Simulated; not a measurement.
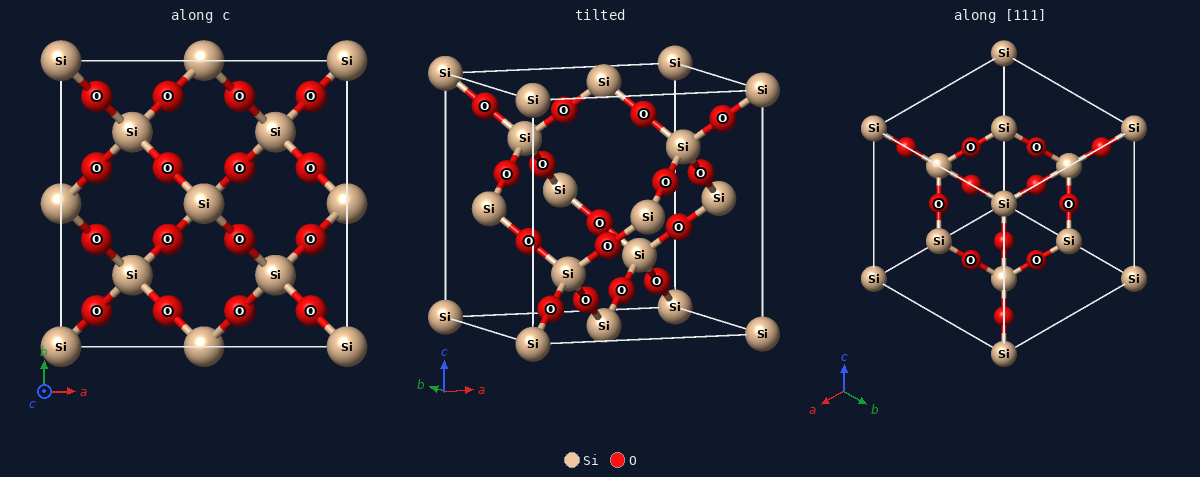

An orthographic ball-and-stick view of the structure, along the c axis, slightly off an axis and along [111]. The lines enclose the conventional unit cell; boundary atoms appear with their images. Cell: a = 7.143 Å, b = 7.143 Å, c = 7.143 Å, α = 90.00°, β = 90.00°, γ = 90.00°.

Describe the crystal.

- It has the composition SiO2.
- Its lattice is face-centred cubic, its space group Fd-3m (No. 227).
- With Z = 8, the cell contains 8 Si, 16 O.
- Si bonds to four O in a tetrahedral arrangement at about 1.5 Å. Around each O lie two Si in a linear arrangement at about 1.5 Å.
- The bonds build a three-dimensional framework.

The model was built from a structure as deposited in the Crystallography Open Database. The cell was then strained or its atoms displaced on purpose. The program was used for an electronic-structure calculation on it.

At this level of theory the cell isn't at rest (compressed, at 24 GPa), so its distances can differ from those at equilibrium, the more so the softer the solid.

Cost: the PBE single point behind this (6 atoms in its input) took 1.3 s on one thread (processor not recorded). The command was `dft run input.yaml --threads 1 --pin off --max-ram 1331MiB --backend cpu --events-out ev --progress --plain --runs-dir out`. The program was a development build.
